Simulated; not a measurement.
Geometry relaxation of Nb (part 1 of 2)

System: Nb (slab, 12 atoms in the cell).
Method: DFT PBE+D3(BJ), scalar-relativistic, plane waves, PAW, no spin polarisation.

The structure derives from an entry of the Crystallography Open Database. The input holds or restrains some coordinates. It belongs to a series of runs on one base structure; here: clean slab, lower planes held. Figures and captions count atoms from 1; the log counts them from 0 in places.

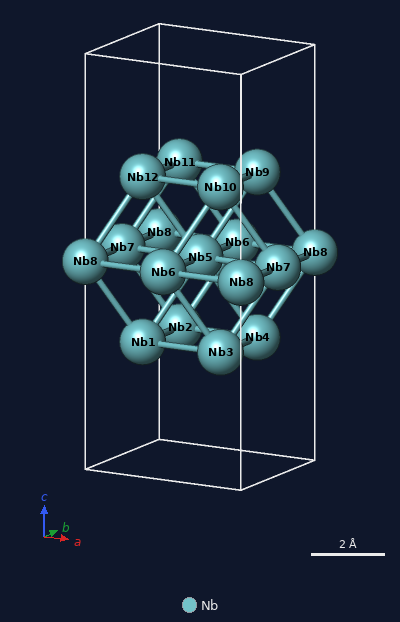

Figure 1. The starting structure (ball-and-stick view of the cell of the calculation, with the vacuum cut short, seen slightly off an axis; atoms are numbered from 1 in the order of the input). An atom can appear more than once, as a periodic image. Near neighbours in the periodic cell (some may lie outside the picture): Nb has 6 Nb at 2.83 Å; Nb has 8 Nb at 2.83 Å.

The input:
```yaml
crystal:
  lattice:
    - [5.6581536275, 0.0, 0.0]
    - [-1.8860512092, 5.3345583986, 0.0]
    - [0.0, 0.0, 20.6198630912]
  atoms:
    - { symbol: Nb, position: [0.25, 0.25, 0.3879754179] }
    - { symbol: Nb, position: [0.25, 0.75, 0.3879754179] }
    - { symbol: Nb, position: [0.75, 0.25, 0.3879754179] }
    - { symbol: Nb, position: [0.75, 0.75, 0.3879754179] }
    - { symbol: Nb, position: [0.5, 0.5, 0.5] }
    - { symbol: Nb, position: [0.5, 0.0, 0.5] }
    - { symbol: Nb, position: [0.0, 0.5, 0.5] }
    - { symbol: Nb, position: [0.0, 0.0, 0.5] }
    - { symbol: Nb, position: [0.75, 0.75, 0.6120245821] }
    - { symbol: Nb, position: [0.75, 0.25, 0.6120245821] }
    - { symbol: Nb, position: [0.25, 0.75, 0.6120245821] }
    - { symbol: Nb, position: [0.25, 0.25, 0.6120245821] }
basis:
  ecutwfc: 420
kpoints:
  mp_grid: { grid: [4, 4, 1] }
hamiltonian:
  xc: pbe
  dispersion: d3bj
scf:
  occupations: { method: gaussian, width: 0.1 }
output:
  forces: true
  eigenvalues: true
  write_density: true
  write_potential: true
  elf: true
  volumetric_format: npy
relax:
  adjacent_minimum: "off"
  f_tol: 0.03
  max_steps: 70
  constraints: [{ sites: [0, 1, 2, 3] }]
efield:
  axis: 3
  dipole_correction: true
  ramp_width: 0.04
```

Machine: 4 threads of AMD EPYC (Zen 5), 16 GiB of memory available, shared host.

Command:
```bash
dft run input.yaml --threads 4 --pin off --max-ram 12288MiB --backend cpu --events-out ev --progress --plain --runs-dir out
```

Log:
```
Engine: dft, x86_64-unknown-linux-gnu
Pseudopotentials: kind: paw
Pseudopotential: Nb, paw, valence charge 13, recommended cutoff 420 eV (normal), Nb.paw
Functional definition: PBE
  parameter kappa = 0.804
  parameter beta = 0.06672455060314922
  exchange = pbe_x(kappa = kappa, mu = beta*pi^2/3)
  correlation = pbe_c(beta = beta)
Crystal: 12 atoms, lattice volume = 622.385 Å³
Basis set: ecut = 420 eV, 12201 PW (Γ), exchange–correlation on 80×80×288 points (8 copies of the dense FFT grid, shifted against one another)
Bands: 94, of which v1, the nominal top of the filled ones, is band 78 counted from 1 (77 counted from 0)
Symmetry: 16 space group operations
k-points: 7 of 16
Non-local potential: Nb, projectors of the file, l = 0: 3, l = 1: 2, l = 2: 2, l = 3: 1
PAW form: soft (Blöchl's): semilocal exchange-correlation on the pseudo side does not see the compensation charge
PAW one-centre angular grid: Nb, 590 points (default); XC on 64 Gauss nodes
Initial density: superposition of atomic densities (neutral atoms: chi_scale 0, normalization atom), corrected by the library's trained network
Initial wavefunctions: pseudopotential atomic-orbital guess
Functional: x = pbe(κ = 0.804, μ = 0.2195149727645171), c = pbe(β = 0.06672455060314922)
SCF iter   1: F=—  HF=-54625.652732 eV  |F-HF|=—  |Δ(HF+E_count)|=         —  Δρ=4.53e-3  dr2=6.45e-1  ethr=1.77e-3  p=0.000 e·Å  D=3.48e-14 V/Å  ΔV_dip=-0.00 eV  dr2_dipole=2.16e-8  V_vac-E_F(+/−)=4.60/4.60 eV  ⟨swp⟩=10.0  Hψ=3105  notcnv=0
efield: sawtooth ramp at fractional position 0.9800 (placed from the atoms, in the widest stretch of the axis that holds none; the zero of the levels goes with the place), width 0.0400; the density the first Hamiltonian is built on has a dipole p = 0.000 e·Å; the dipole correction subtracts the counter field D = 3.48e-14 V/Å, which shifts the + side's vacuum level by -0.00 eV against the − side's; the planar-averaged density in the ramp window peaks in size at 5.7e-6 e/Å³
preconditioner: auto → LDOS  [metal: Δε(μ)=0.030 eV  Ē_g=3.095 eV  σ=0.100 eV  W_gap=0.17  n_scr=94 (ndim 8)  ℏωp=11.5 eV  f_vac=0.566  D(μ)=12.38/eV (n_scr^D=66)  β→1.0]
SCF iter   2: F=—  HF=-54625.608721 eV  |F-HF|=—  |Δ(HF+E_count)|=   4.40e-2  Δρ=2.09e-3  dr2=1.28e-1  ethr=4.13e-4  p=-0.000 e·Å  D=-4.94e-6 V/Å  ΔV_dip=0.00 eV  dr2_dipole=5.02e-8  V_vac-E_F(+/−)=4.49/4.49 eV  ⟨swp⟩=2.1  Hψ=962  notcnv=0  defer=23
SCF iter   3: F=—  HF=-54625.603376 eV  |F-HF|=—  |Δ(HF+E_count)|=   5.34e-3  Δρ=4.68e-4  dr2=4.63e-3  ethr=8.22e-5  p=-0.000 e·Å  D=-4.21e-7 V/Å  ΔV_dip=0.00 eV  dr2_dipole=1.81e-9  V_vac-E_F(+/−)=4.54/4.54 eV  ⟨swp⟩=2.0  Hψ=796  notcnv=0  defer=23
SCF iter   4: F=—  HF=-54625.604040 eV  |F-HF|=—  |Δ(HF+E_count)|=   6.64e-4  Δρ=1.94e-4  dr2=7.45e-4  ethr=2.97e-6  p=0.000 e·Å  D=3.43e-7 V/Å  ΔV_dip=-0.00 eV  dr2_dipole=8.88e-12  V_vac-E_F(+/−)=4.54/4.54 eV  ⟨swp⟩=2.9  Hψ=958  notcnv=0  defer=10
SCF iter   5: F=—  HF=-54625.603989 eV  |F-HF|=—  |Δ(HF+E_count)|=   5.13e-5  Δρ=5.95e-5  dr2=3.86e-5  ethr=4.77e-7  p=0.000 e·Å  D=9.02e-11 V/Å  ΔV_dip=-0.00 eV  dr2_dipole=6.41e-12  V_vac-E_F(+/−)=4.54/4.54 eV  ⟨swp⟩=2.0  Hψ=775  notcnv=0  defer=6
SCF iter   6: F=-54625.603991 eV  HF=-54625.603991 eV  |F-HF|=6.36e-7  |Δ(HF+E_count)|=   2.70e-6  Δρ=1.14e-5  dr2=2.62e-6  ethr=1.44e-8  p=0.000 e·Å  D=3.84e-8 V/Å  ΔV_dip=-0.00 eV  dr2_dipole=9.83e-12  V_vac-E_F(+/−)=4.54/4.54 eV  ⟨swp⟩=27.9  Hψ=7164  notcnv=0
SCF 1 converged in 6 iterations: F = -54625.603991 eV  dr2 = 2.62e-6
  Residual-converged pass: ⟨swp⟩=1.3  Hψ=688  notcnv=0  max |occ|·‖R‖ = 7.1e-9 eV (tolerance 1.0e-8 eV)  dr2=2.62e-6  dr2_onsite=1.45e-8  max |Δocc| = 1.6e-10
  greatest PAW one-centre occupation: 0.998 electrons in one spin orbital (limit 2), on the Nb atom at site 7 (counted from 0), in its partial waves of l = 0
relax step   1: F+E_penalty+E_count = -54625.60399068 eV  Δ(F+E_penalty+E_count) = +0.000e0 eV  max|allowed force component| = 1.264e-1 eV/Å  Δτ_max = 0.0000 Å  (6 SCF iters, dr2 threshold 2.25e-5 eV, accepted)
Initial density: handed on by an earlier stage of this run
Initial wavefunctions: those handed on with the density
iter 1 solved again at ethr=2.19e-3 eV; its pass at ethr=3.10e-3 eV (dr2=3.42e0 eV) is discarded
SCF iter   1: F=—  HF=-54625.694868 eV  |F-HF|=—  |Δ(HF+E_count)|=         —  Δρ=8.79e-3  dr2=3.11e0  ethr=2.19e-3  p=-0.000 e·Å  D=-5.24e-7 V/Å  ΔV_dip=0.00 eV  dr2_dipole=7.50e-1  V_vac-E_F(+/−)=4.57/4.57 eV  ⟨swp⟩=1.0  Hψ=2156  notcnv=0  defer=25
efield: sawtooth ramp at fractional position 0.9800 (handed on by an earlier solve), width 0.0400; the density the first Hamiltonian is built on has a dipole p = -0.000 e·Å; the dipole correction subtracts the counter field D = -5.24e-7 V/Å, which shifts the + side's vacuum level by +0.00 eV against the − side's; the planar-averaged density in the ramp window peaks in size at 1.0e-6 e/Å³
preconditioner: auto → LDOS  [metal: Δε(μ)=0.018 eV  Ē_g=3.155 eV  σ=0.100 eV  W_gap=0.10  n_scr=94 (ndim 8)  ℏωp=11.5 eV  f_vac=0.570  D(μ)=12.34/eV (n_scr^D=66)  β→1.0]
SCF iter   2: F=—  HF=-54625.605171 eV  |F-HF|=—  |Δ(HF+E_count)|=   8.97e-2  Δρ=4.61e-3  dr2=9.63e-1  ethr=1.99e-3  p=0.026 e·Å  D=7.51e-3 V/Å  ΔV_dip=-0.15 eV  dr2_dipole=1.23e-1  V_vac-E_F(+/−)=4.38/4.54 eV  ⟨swp⟩=2.3  Hψ=870  notcnv=0  defer=26
SCF iter   3: F=—  HF=-54625.560856 eV  |F-HF|=—  |Δ(HF+E_count)|=   4.43e-2  Δρ=1.33e-3  dr2=7.42e-2  ethr=6.17e-4  p=0.004 e·Å  D=1.11e-3 V/Å  ΔV_dip=-0.02 eV  dr2_dipole=7.67e-3  V_vac-E_F(+/−)=4.54/4.56 eV  ⟨swp⟩=2.1  Hψ=928  notcnv=0  defer=40
SCF iter   4: F=—  HF=-54625.555056 eV  |F-HF|=—  |Δ(HF+E_count)|=   5.80e-3  Δρ=2.83e-4  dr2=1.26e-3  ethr=4.75e-5  p=0.004 e·Å  D=1.16e-3 V/Å  ΔV_dip=-0.02 eV  dr2_dipole=3.86e-5  V_vac-E_F(+/−)=4.53/4.56 eV  ⟨swp⟩=2.0  Hψ=883  notcnv=0  defer=40
SCF iter   5: F=—  HF=-54625.555011 eV  |F-HF|=—  |Δ(HF+E_count)|=   4.58e-5  Δρ=1.18e-4  dr2=1.71e-4  ethr=8.10e-7  p=0.002 e·Å  D=4.75e-4 V/Å  ΔV_dip=-0.01 eV  dr2_dipole=2.15e-5  V_vac-E_F(+/−)=4.54/4.55 eV  ⟨swp⟩=3.1  Hψ=1173  notcnv=0  defer=40
SCF iter   6: F=—  HF=-54625.555567 eV  |F-HF|=—  |Δ(HF+E_count)|=   5.57e-4  Δρ=4.66e-5  dr2=3.39e-5  ethr=1.10e-7  p=0.001 e·Å  D=3.26e-4 V/Å  ΔV_dip=-0.01 eV  dr2_dipole=6.22e-7  V_vac-E_F(+/−)=4.55/4.55 eV  ⟨swp⟩=2.0  Hψ=905  notcnv=0  defer=41
SCF iter   7: F=—  HF=-54625.555574 eV  |F-HF|=—  |Δ(HF+E_count)|=   6.91e-6  Δρ=1.51e-5  dr2=1.32e-6  ethr=2.18e-8  p=0.001 e·Å  D=2.01e-4 V/Å  ΔV_dip=-0.00 eV  dr2_dipole=2.83e-9  V_vac-E_F(+/−)=4.55/4.55 eV  ⟨swp⟩=2.0  Hψ=815  notcnv=0  defer=41
SCF iter   8: F=-54625.555576 eV  HF=-54625.555576 eV  |F-HF|=2.37e-7  |Δ(HF+E_count)|=   1.72e-6  Δρ=4.35e-6  dr2=1.05e-7  ethr=6.40e-10  p=0.001 e·Å  D=1.69e-4 V/Å  ΔV_dip=-0.00 eV  dr2_dipole=2.06e-9  V_vac-E_F(+/−)=4.55/4.55 eV  ⟨swp⟩=21.4  Hψ=6147  notcnv=0
SCF 2 converged in 8 iterations: F = -54625.555576 eV  dr2 = 1.05e-7
relax step   2: F+E_penalty+E_count = -54625.55557612 eV  Δ(F+E_penalty+E_count) = +4.841e-2 eV  max|allowed force component| = 3.435e-1 eV/Å  Δτ_max = 0.1271 Å  (8 SCF iters, dr2 threshold 9.99e-7 eV, rejected (line search))
iter 1 solved again at ethr=9.64e-4 eV; its pass at ethr=3.10e-3 eV (dr2=1.50e0 eV) is discarded
SCF iter   1: F=—  HF=-54625.681511 eV  |F-HF|=—  |Δ(HF+E_count)|=         —  Δρ=6.18e-3  dr2=1.73e0  ethr=9.64e-4  p=0.001 e·Å  D=1.70e-4 V/Å  ΔV_dip=-0.00 eV  dr2_dipole=4.21e-1  V_vac-E_F(+/−)=4.54/4.54 eV  ⟨swp⟩=1.1  Hψ=2054  notcnv=0  defer=36
efield: sawtooth ramp at fractional position 0.9800 (handed on by an earlier solve), width 0.0400; the density the first Hamiltonian is built on has a dipole p = 0.001 e·Å; the dipole correction subtracts the counter field D = 1.70e-4 V/Å, which shifts the + side's vacuum level by -0.00 eV against the − side's; the planar-averaged density in the ramp window peaks in size at 5.1e-7 e/Å³
eigensolver tolerance schedule calibrated: the retry pair's looser diagonalisation under-reported the residual by θ = 0.13 (0.26/decade); ethr = c·dr2/N_el runs at the constant in force after the calibration composes with the one it found (an armed cap, an earlier calibration), c = 1.5e-2
preconditioner: auto → LDOS  [metal: Δε(μ)=0.100 eV  Ē_g=3.066 eV  σ=0.100 eV  W_gap=0.42  n_scr=94 (ndim 8)  ℏωp=11.5 eV  f_vac=0.562  D(μ)=13.12/eV (n_scr^D=80)  β→1.0]
SCF iter   2: F=—  HF=-54625.623783 eV  |F-HF|=—  |Δ(HF+E_count)|=   5.77e-2  Δρ=2.30e-3  dr2=1.84e-1  ethr=1.63e-4  p=-0.004 e·Å  D=-1.21e-3 V/Å  ΔV_dip=0.03 eV  dr2_dipole=1.38e-2  V_vac-E_F(+/−)=4.62/4.60 eV  ⟨swp⟩=3.1  Hψ=1063  notcnv=0  defer=36
SCF iter   3: F=—  HF=-54625.615798 eV  |F-HF|=—  |Δ(HF+E_count)|=   7.98e-3  Δρ=1.04e-3  dr2=3.92e-2  ethr=1.73e-5  p=-0.003 e·Å  D=-8.53e-4 V/Å  ΔV_dip=0.02 eV  dr2_dipole=9.23e-4  V_vac-E_F(+/−)=4.54/4.52 eV  ⟨swp⟩=2.9  Hψ=1290  notcnv=0  defer=36
SCF iter   4: F=—  HF=-54625.613405 eV  |F-HF|=—  |Δ(HF+E_count)|=   2.39e-3  Δρ=3.79e-4  dr2=4.43e-3  ethr=3.70e-6  p=-0.002 e·Å  D=-5.43e-4 V/Å  ΔV_dip=0.01 eV  dr2_dipole=1.82e-4  V_vac-E_F(+/−)=4.55/4.54 eV  ⟨swp⟩=2.6  Hψ=1111  notcnv=0  defer=36
SCF iter   5: F=—  HF=-54625.613218 eV  |F-HF|=—  |Δ(HF+E_count)|=   1.86e-4  Δρ=1.09e-4  dr2=4.72e-4  ethr=4.17e-7  p=-0.001 e·Å  D=-1.50e-4 V/Å  ΔV_dip=0.00 eV  dr2_dipole=6.51e-5  V_vac-E_F(+/−)=4.55/4.54 eV  ⟨swp⟩=3.4  Hψ=1235  notcnv=0  defer=36
SCF iter   6: F=—  HF=-54625.613697 eV  |F-HF|=—  |Δ(HF+E_count)|=   4.79e-4  Δρ=2.63e-5  dr2=9.23e-6  ethr=4.44e-8  p=-0.000 e·Å  D=-7.94e-5 V/Å  ΔV_dip=0.00 eV  dr2_dipole=1.18e-7  V_vac-E_F(+/−)=4.55/4.55 eV  ⟨swp⟩=2.4  Hψ=1122  notcnv=0  defer=37
SCF iter   7: F=—  HF=-54625.613733 eV  |F-HF|=—  |Δ(HF+E_count)|=   3.59e-5  Δρ=8.61e-6  dr2=7.96e-7  ethr=8.70e-10  p=0.000 e·Å  D=1.36e-5 V/Å  ΔV_dip=-0.00 eV  dr2_dipole=7.28e-8  V_vac-E_F(+/−)=4.55/4.55 eV  ⟨swp⟩=3.0  Hψ=1285  notcnv=0  defer=37
SCF iter   8: F=-54625.613734 eV  HF=-54625.613734 eV  |F-HF|=1.03e-7  |Δ(HF+E_count)|=   3.04e-7  Δρ=2.49e-6  dr2=2.58e-8  ethr=9.42e-12  p=0.000 e·Å  D=1.56e-5 V/Å  ΔV_dip=-0.00 eV  dr2_dipole=2.09e-9  V_vac-E_F(+/−)=4.55/4.55 eV  ⟨swp⟩=20.1  Hψ=5851  notcnv=0
SCF 3 converged in 8 iterations: F = -54625.613734 eV  dr2 = 2.58e-8
relax step   3: F+E_penalty+E_count = -54625.61373377 eV  Δ(F+E_penalty+E_count) = -9.743e-3 eV  max|allowed force component| = 1.585e-3 eV/Å  Δτ_max = 0.0379 Å  (8 SCF iters, accepted)
```

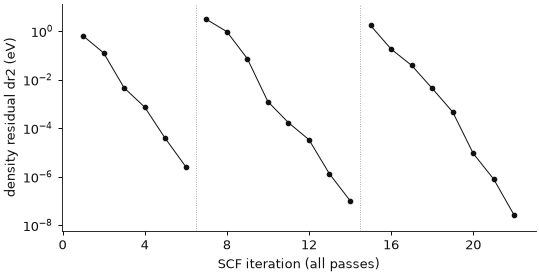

Figure 2. Convergence of the self-consistent field: density residual dr2 against the SCF iteration. The dotted lines part the SCF passes of the relaxation: geometry steps, rejected trials and re-solves on a re-selected basis. The passes take 6, 8 and 8 iterations.

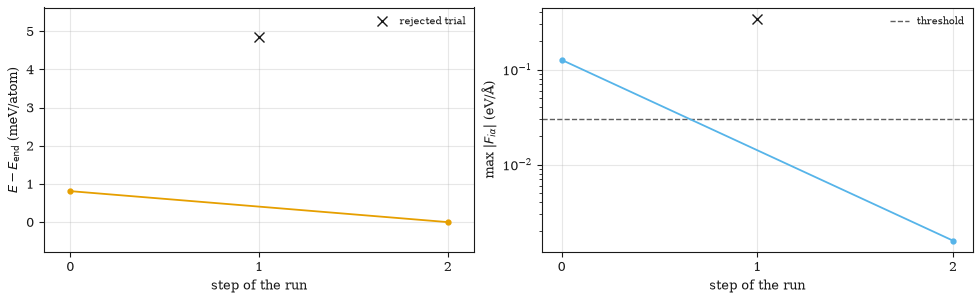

Figure 3. Progress of the restrained relaxation, step by step (the first geometry is step 0 here and step 1 in the log).

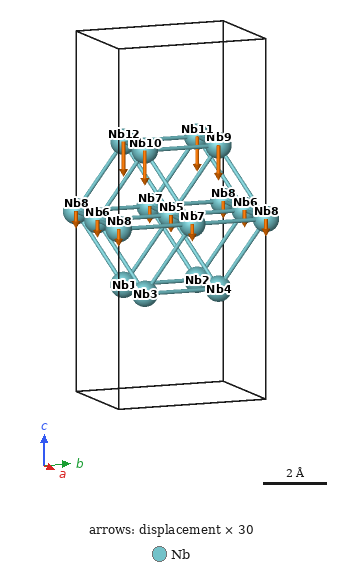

Figure 4. The starting structure with the displacements as orange arrows, magnified 30 times (ball-and-stick view of the cell of the calculation, with the vacuum cut short, seen slightly off an axis). The largest moves, 0.038 Å, are those of Nb9, Nb10, Nb11 and Nb12. The cell stays as it was. Among the contacts that change: Nb1–Nb5 2.829 → 2.814 Å. Over 2 geometry steps the energy falls by 0.8 meV per atom. Largest force component: 0.13 eV/Å at the start, 0.0016 eV/Å at the end. The line search rejected the trial step at point 1 (counted from 0) and went back. (Atoms are counted from 1 in the order of the input.)

```
WARN: The output density's exchange-correlation potential varies sharply where the density is thin. Do not read a vacuum level from v_tot or v_xc, or from such a field of the output density. On a cell that repeats whose density bears no net charge and no dipole along the vacuum's axis use v_es (v_loc + v_h of the components); under efield.dipole_correction with no amplitude use v_es + v_field, which holds any external_charges[].barrier, or the levels of the report's work_function block, which leave it out; under a non-zero efield.amplitude the vacuum is tilted and has no level; on a cell that repeats and bears such a dipole with no correction it is tilted too, and efield.dipole_correction with no amplitude gives each side of its ramp a level where efield: is served; in a cell that repeats whose density bears a net charge (total_charge, or a fill off its count) it is curved and has none; of a slab under crystal.periodic whose density bears no net charge use v_es, which has a level on each side, short of where the two are joined; of another it falls or rises all the way out and has none; of a slab beside external_charges read slab_vacuum_level instead, which it has where they leave it neutral. The grid or the basis barely resolves most such structure, and the values can differ between equally converged runs; as a rule a tighter scf.convergence.dr2_threshold does not remove it. Where the density itself ripples (under the LDA too) a higher basis.ecutwfc lessens it. The files hold the spikes' plane waves up to the density's cutoff. Files: v_tot_of_output_density and the like, and their columns of v_z.tsv (output.write_potential); v_xc_of_output_density and the like, and their columns of v_comp_z.tsv (output.write_potential_components). Measured: with its Gaussian average of σ = 0.25 Å subtracted twice, the exchange-correlation potential is over 0.1 eV at 784 of the grid points where the equally averaged density (valence and model cores) is under 1e-3 e/Å³, and 0.417 eV at the most among them, at an averaged density of 5.0e-8 e/Å³. The input density's (outcome.potential() and, of a run that writes arrays, v_tot and v_xc) is over 0.1 eV, so measured, at 248 points of its own thin density, 0.180 eV at the most. See output.write_potential in the manual, Limitations
SCF converged after 8 iterations
Free energy (F): -54625.613734 eV
Harris-Foulkes:  -54625.613734 eV  (|F-HF|=1.03e-7)
Internal energy: -54625.550225 eV  (E = F + TS)
E sigma→0 (E₀):  -54625.581980 eV
Entropy (-TS):   -0.063508 eV (-5.292 meV/atom)
Fermi energy:    3.437662 eV
Dipole field:    D = 0.000050 V/Å  (p = 0.000173 e·Å, saw-weighted, corrected)
Work function:   Φ+ = 4.5452 eV   Φ− = 4.5462 eV
```
